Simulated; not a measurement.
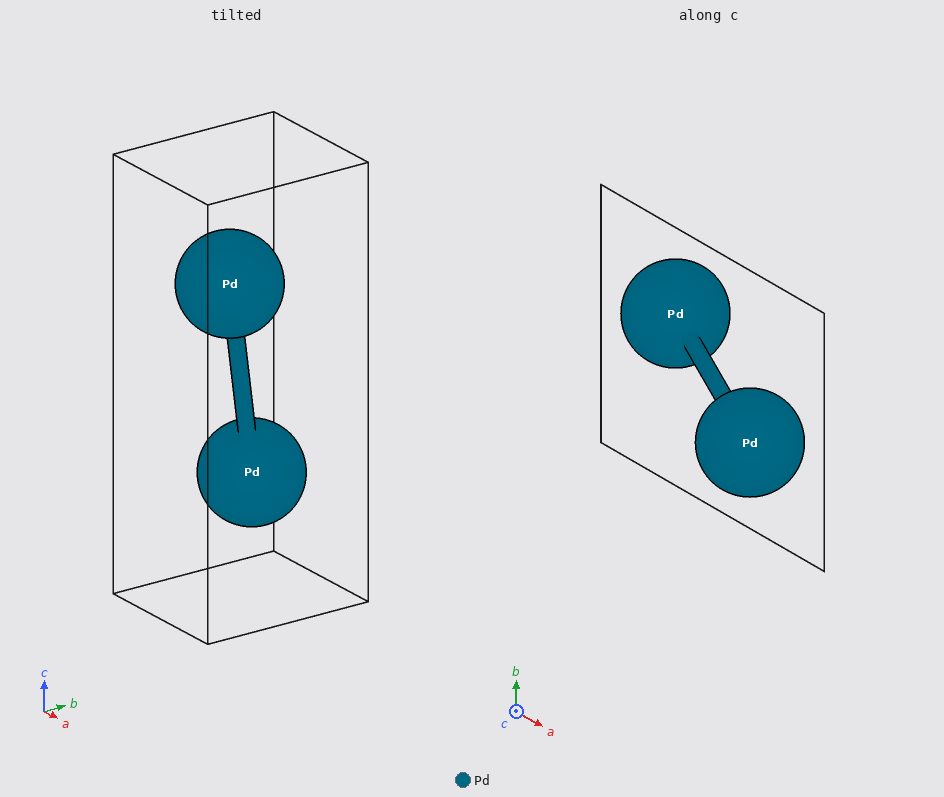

The figure gives a ball-and-stick picture of the atoms, viewed slightly off an axis and along the c axis. The edges of the conventional unit cell are marked. Cell: a = 2.716 Å, b = 2.716 Å, c = 4.731 Å, α = 90.00°, β = 90.00°, γ = 120.00°.

The element is palladium. It takes space group P6_3/mmc (No. 194) on a primitive hexagonal lattice. Type of structure: hexagonal close-packed (Mg type). The cell holds two atoms. Each Pd is bonded to twelve Pd in an anticuboctahedral arrangement at about 2.7 to 2.8 Å. The bonds build a three-dimensional framework.

It derives from a structure as deposited in the Crystallography Open Database, with elements exchanged, so it need not be a known form of the compound. The cell was then strained or its atoms displaced on purpose. It was run through an electronic-structure code as a DFT input.

The PBE single point behind this (2 atoms in its input) needed 16 s (wall time) on one thread (processor not recorded). Command: `dft run input.yaml --threads 1 --pin off --max-ram 1331MiB --backend cpu --events-out ev --progress --plain --runs-dir out`. The program was a development build.
